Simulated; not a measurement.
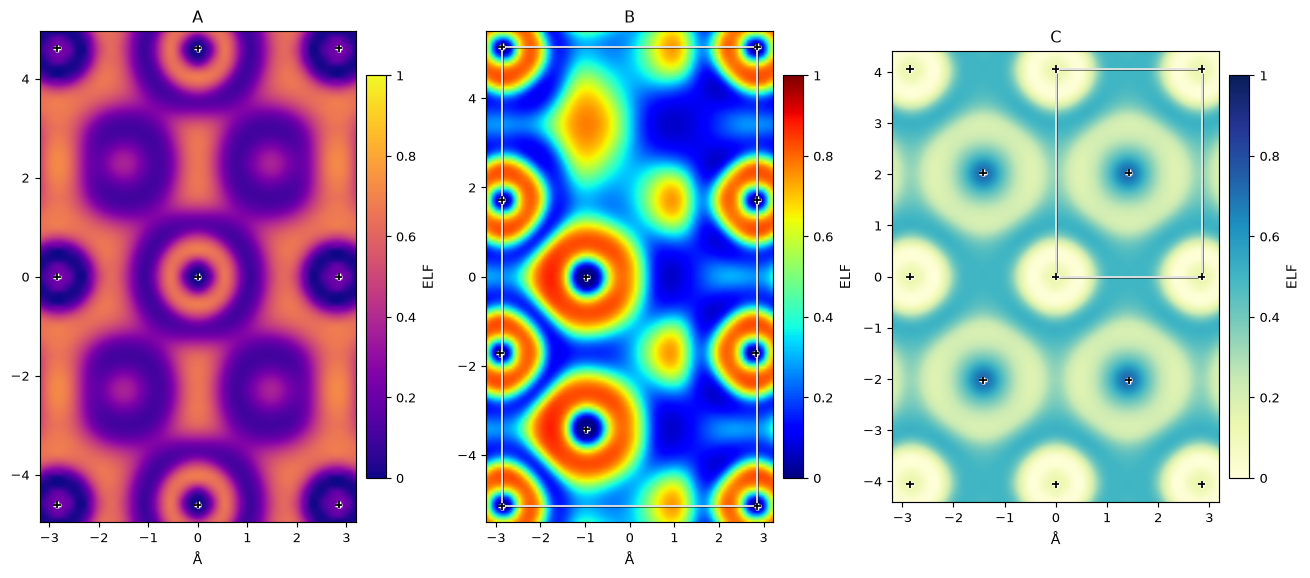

The ELF of 3 systems, each on a plane through atoms (crosses mark nuclei in the plane).

Method: DFT PBEsol, scalar-relativistic, plane waves, PAW.

System 1: Ti3Al, the (100) plane of the conventional cell. Space group P6₃/mmc; computed without spin polarisation.

```
Ti Al
1.0
     5.68780    0.00000    0.00000
    -2.84390    4.92578    0.00000
     0.00000    0.00000    4.60772
Ti Al
6 2
Cartesian
  4.2401 0.8359 1.1519
  1.3962 4.0899 3.4558
  2.8439 3.2541 1.1519
  -1.3962 4.0899 3.4558
  1.4477 0.8359 1.1519
  0.0000 1.6717 3.4558
  0.0000 3.2839 1.1519
  2.8439 1.6419 3.4558
```

System 2: Zr3S2, the (100) plane of the conventional cell. Space group R32; a cell that goes back to a database of computed crystals (as listed there, or changed since), not necessarily the ambient phase.

```xyz
15
Lattice="5.7291 0.0000 0.0000 -2.8646 4.9616 0.0000 0.0000 0.0000 10.3041" Properties=species:S:1:pos:R:3 pbc="T T T"
Zr    3.7917    3.3077    1.7174
Zr    3.7918    0.0000    5.1520
Zr    0.9272    1.6538    8.5867
Zr    0.9687    1.6299    1.7174
Zr   -1.8959    3.2838    5.1520
Zr    0.9687    4.9376    8.5867
Zr    3.8333    0.0240    1.7174
Zr    0.9687    1.6778    5.1520
Zr   -1.8959    3.3317    8.5867
S     0.0000    3.3077    0.0168
S     0.0000    0.0000    3.4515
S     2.8646    1.6538    6.8861
S     0.0000    3.3077    3.4180
S     0.0000    0.0000    6.8526
S     2.8646    1.6538   10.2873
```

System 3: AlNi, the (001) plane of the calculation cell. Space group P4/mmm; a cell that goes back to a database of computed crystals (as listed there, or changed since), not necessarily the ambient phase; computed without spin polarisation.

```xyz
4
Lattice="-2.0150 2.0150 0.0000 -2.0284 -2.0284 -2.8687 -2.0284 -2.0284 2.8687" Properties=species:S:1:pos:R:3 pbc="T T T"
Al   -2.0150    2.0149    0.0000
Al   -2.0284   -2.0283    0.0000
Ni   -4.0501   -2.0351   -1.4343
Ni   -4.0501   -2.0351    1.4343
```

Match each panel to its system.

Panel A is system 1, Ti3Al: the plane holds Ti and Al. Panel B is system 2, Zr3S2: the plane holds Zr and S. Zr–S (2.57 Å): the ELF peaks at about 0.85 in the valence shell of S, 0.8 Å from its nucleus, and is about 0.25 at the midpoint (no shared electron pair shows on this line). Panel C is system 3, AlNi: the plane holds Al and Ni. Al–Ni (2.48 Å): the ELF is about 0.40 at the midpoint.

Wall-clock times: PBEsol single point (5 atoms), 26 s on one thread; PBEsol cell relaxation (2 runs, 4 to 8 atoms), 40 to 42 s each on 2 threads. They ran on Intel Xeon 6975P-C (Granite Rapids) or Intel Xeon Platinum 8259CL (Skylake/Cascade Lake). Launch command of the longest: `dft run input.yaml --threads 2 --pin off --max-ram 5120MiB --backend cpu --events-out ev --progress --plain --runs-dir out`. This isn't a like-for-like benchmark. The hosts were shared with other jobs. The program was a development build.
